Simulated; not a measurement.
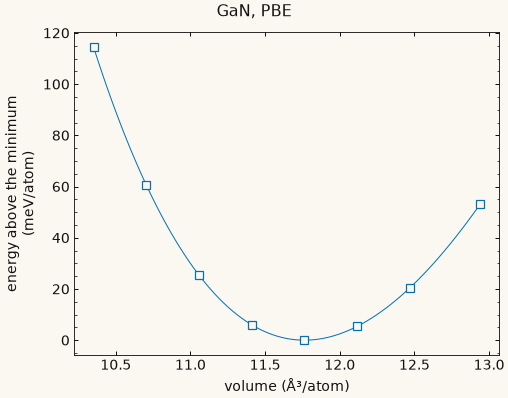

Plotted: energy above the minimum against volume for GaN, space group F-43m (No. 216).

Structure:
```yaml
crystal:
  lattice:
    - [0.00000, 2.27424, 2.27424]
    - [2.27424, 0.00000, 2.27424]
    - [2.27424, 2.27424, 0.00000]
  atoms:
    - { symbol: Ga, position: [0.00000, 0.00000, 0.00000] }
    - { symbol: N, position: [0.75000, 0.75000, 0.75000] }
```

How it was computed, with an electronic-structure code: third-order Birch-Murnaghan fit to density functional energies at scaled volumes of the given relaxed cell, shape and atoms relaxed at each volume (as far as symmetry leaves them free); energies count from the fitted minimum; plane waves with PAW datasets, Γ-centred k mesh. Level: PBE, no spin polarisation.

```json
{"setting": "wave cutoff", "value": "420 eV"}
{"setting": "k mesh", "value": "10×10×10"}
{"setting": "occupations", "value": "Gaussian"}
{"setting": "smearing width", "value": "0.02 eV"}
```

This calculation gives: equilibrium volume 11.76 Å³/atom and bulk modulus 172 GPa.

Now Ga is replaced by Al on all its sites, which gives AlN in the same structure. Predict the effect.

The equilibrium volume falls from 11.76 to 10.67 Å³/atom (−9.3 %) and the bulk modulus rises from 172 to 193 GPa (+12 %).

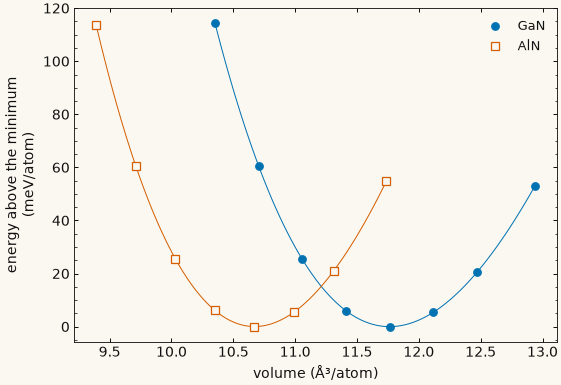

The two results together.

V0 and the bulk modulus come from third-order Birch–Murnaghan fits.

Wall time of the runs with 2 atoms in the input, where recorded: PBE single point (14 runs), 1.1 to 1.9 s each; PBE cell relaxation (2 runs), 9.6 to 12 s each. They ran on one thread of Arm Neoverse V1 or Arm Neoverse V2. Launch command: `dft run input.yaml --threads 1 --pin off --max-ram 2560MiB --backend cpu --events-out ev --progress --plain --runs-dir out`. This isn't a like-for-like benchmark. The hosts were shared, so the times are rough. The program was a development build.
